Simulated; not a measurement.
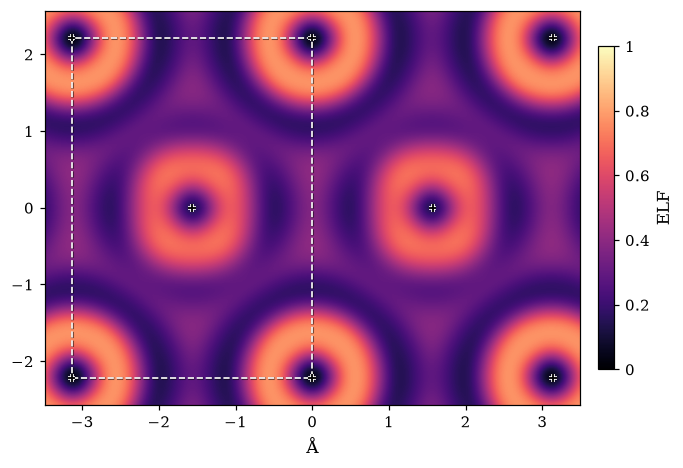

The electron localisation function on a plane through atoms (crosses mark nuclei in the plane).

Theory: DFT PBEsol, scalar-relativistic, plane waves, PAW.

Candidates:
A. Ag, a = 4.06 Å, b = 4.06 Å, c = 4.06 Å, α = 90.00°, β = 90.00°, γ = 90.00°. Space group Fm-3m; a cell that goes back to a database of computed crystals (as listed there, or changed since), not necessarily the ambient phase; computed without spin polarisation.
B. NbRu, a = 3.14 Å, b = 3.14 Å, c = 3.14 Å, α = 90.00°, β = 90.00°, γ = 90.00°. Space group Pm-3m; computed without spin polarisation.
C. MgO$_{2}$, a = 5.56 Å, b = 3.21 Å, c = 3.95 Å, α = 90.00°, β = 117.94°, γ = 90.00°. Space group C2/m; a cell that goes back to a database of computed crystals (as listed there, or changed since), not necessarily the ambient phase; not relaxed (largest force 0.7 eV/Å); computed pressure about −5 GPa in this cell.

**Which system is this?**

Candidate B: NbRu on the (011̄) plane of the conventional cell, which holds Nb and Ru. Nb–Ru (2.72 Å): the ELF is about 0.25 at the midpoint; no localised pair shows between them.

Wall-clock times: PBEsol single point (2 runs), 5.8 to 25 s each on 1 to 2 threads of Intel Xeon Platinum 8259CL (Skylake/Cascade Lake); PBEsol cell relaxation (2 atoms), 51 s on one thread of Intel Xeon at 2.5 GHz (Skylake/Cascade Lake). Each time covers all that its run computed. The hosts were shared, and the program was a development build.
